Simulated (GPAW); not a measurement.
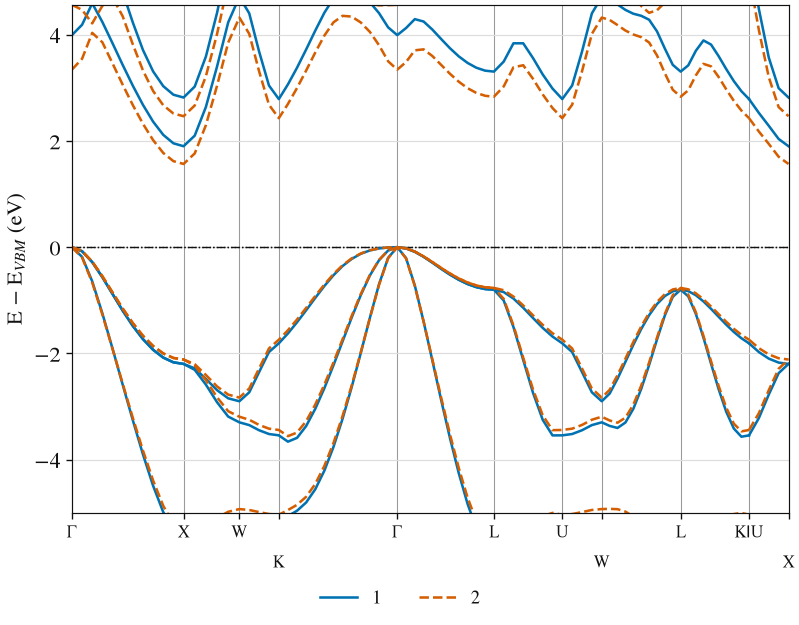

Band structures of zincblende AlP, space group F-43m (No. 216), 2 atoms in the primitive cell (cubic a = 5.451 Å), by two methods on the same cell. Each is counted from its own valence-band top.

Question: Which curve is which? The methods: PBE, rSCAN.

Answer: 1 is rSCAN; 2 is PBE. rSCAN gives a gap of 1.90 eV along the path and PBE gives a gap of 1.57 eV along the path.

Settings. rSCAN: GPAW PAW data sets (gpaw-data 1.2.1), no spin polarisation, no spin-orbit coupling, 8×8×8 k mesh, 600 eV cutoff, Fermi-Dirac smearing of 0.05 eV (GPAW 26.7.0). PBE: GPAW PAW data sets (gpaw-data 1.2.1), no spin polarisation, no spin-orbit coupling, 8×8×8 k mesh, 600 eV cutoff, Fermi-Dirac smearing of 0.05 eV (GPAW).

LDA, GGA and most meta-GGA functionals understate gaps. rSCAN: the PAW data sets were made with another functional.

Wall-clock times with 2 atoms in the input: PBE band structure, 21 s on one thread of Intel Xeon Platinum 8488C (Sapphire Rapids); rSCAN band structure, 1.7 min on one thread of Intel Xeon at 2.7 GHz. This isn't a like-for-like benchmark. The hosts were shared with other jobs.
